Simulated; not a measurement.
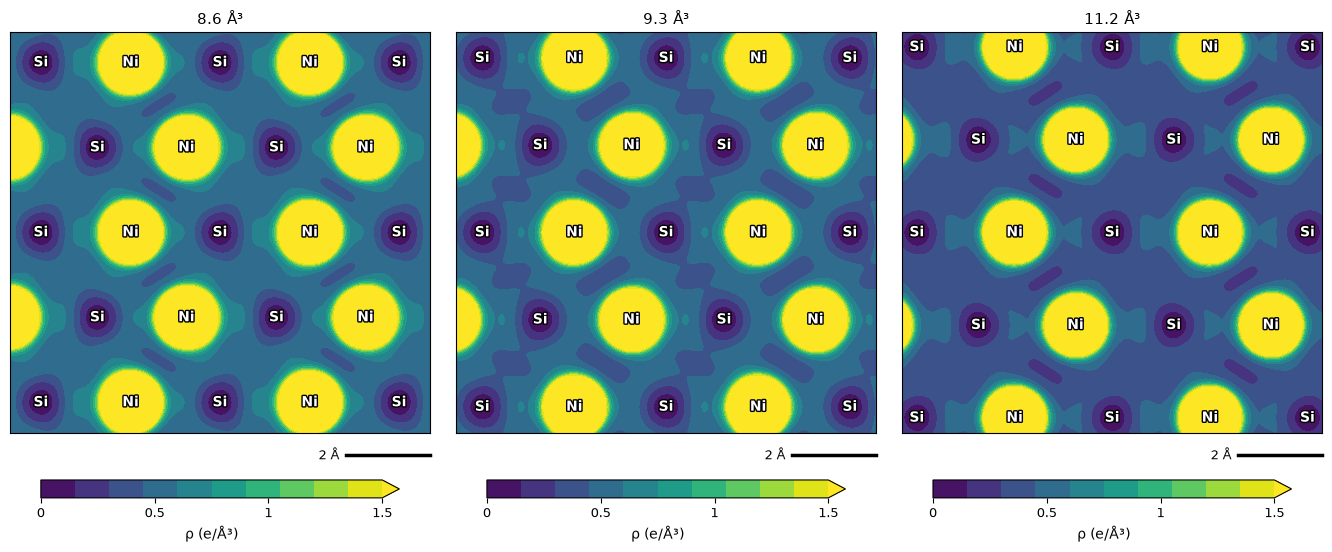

SiNi. The valence electron density of cells scaled evenly to different volumes (given per atom above each panel), on the (110) plane of each (indices in the axes of the cell below), at one length scale and on one colour scale.

Computed without spin polarisation.

Computed with an electronic-structure code, DFT, PBE, PAW with the program's default frozen-core files, scalar-relativistic.

In a PAW calculation such maps are meaningful between the atoms, not at the nuclei.

The largest cell:

```
Si Ni
1.0
     2.98571    0.00000    0.00000
     0.00000    3.22926    0.00000
     0.00000    0.00000    4.63427
Si Ni
2 2
Direct
  0.50000 0.50000 0.84230
  0.00000 0.00000 0.15770
  0.50000 0.50000 0.34422
  0.00000 0.00000 0.65578
```

| volume (Å³/atom) | Si–Ni contact in the plane (Å) | ρ at its midpoint (e/Å³) | pressure (GPa) | 
| --- | --- | --- | --- |
| 8.61 | 2.116 | 0.640 | 112.4 | 
| 9.31 | 2.172 | 0.577 | 70.4 | 
| 10.71 | 2.276 | ? | ? | 
| 11.17 | 2.308 | 0.455 | 9.5 | 

**What values belong in the row with question marks?**

Over the known rows ln ρ falls by 1.77 per Å of Si–Ni distance (a least-squares line), which gives 0.481 e/Å³ at 2.276 Å; the calculation gives 0.495 e/Å³. For the pressure, a straight line in volume between the neighbouring rows gives 24.6 GPa; the calculation gives 20.0, lower because pressure rises ever faster on compression.

Time and hardware: 4 timed runs behind this (inputs of 4 atoms) took 9.9 to 13 s of wall time each, on 2 threads of Arm Neoverse N1. Launch command: `dft run input.yaml --threads 2 --pin off --max-ram 6144MiB --backend cpu --events-out ev --progress --plain --runs-dir out`. The hosts were shared with other jobs. The program was a development build.
